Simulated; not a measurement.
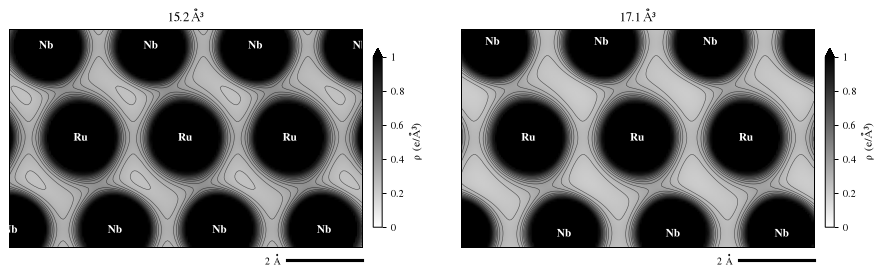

NbRu. The valence pseudo-density of cells scaled evenly to different volumes (given per atom above each panel), on the (011) plane of each (indices in the axes of the cell below), at one length scale and on one colour scale.

A structure from a database of computed crystals, not necessarily the ambient phase.

Level of theory: Kohn-Sham DFT of a periodic cell, HSE06, built-in PAW.

Core electrons are frozen (PAW), and the valence fields are smoothed inside the atomic spheres.

The largest cell:

```yaml
crystal:
  lattice:
    - [2.37461, -1.66923, 0.00000]
    - [2.37461, 1.66923, 0.00000]
    - [-0.01477, 0.00000, 4.32019]
  atoms:
    - { symbol: Ru, position: [0.50000, 0.50000, 0.50000] }
    - { symbol: Nb, position: [0.00000, 0.00000, 0.00000] }
```

| volume (Å³/atom) | Nb–Ru contact in the plane (Å) | ρ at its midpoint (e/Å³) | pressure (GPa) | 
| --- | --- | --- | --- |
| 15.19 | 2.623 | 0.434 | 5.9 | 
| 16.15 | 2.677 | ? | ? | 
| 17.12 | 2.730 | 0.366 | −20.3 | 

What values belong in the row with question marks?

Answer. Over the known rows ln ρ falls by 1.59 per Å of Nb–Ru distance (the line through the two), which gives 0.398 e/Å³ at 2.677 Å; the calculation gives 0.398 e/Å³. For the pressure, a straight line in volume between the neighbouring rows gives −7.1 GPa; the calculation gives −9.3, lower because pressure rises ever faster on compression.

Cost: 3 timed runs behind this (HSE06 single point; inputs of 2 atoms) took 15 to 18 s of wall time each, on one NVIDIA H100 GPU, with 2 threads of AMD EPYC 7R13 (Zen 3). The hosts were shared, and the program was a development build.
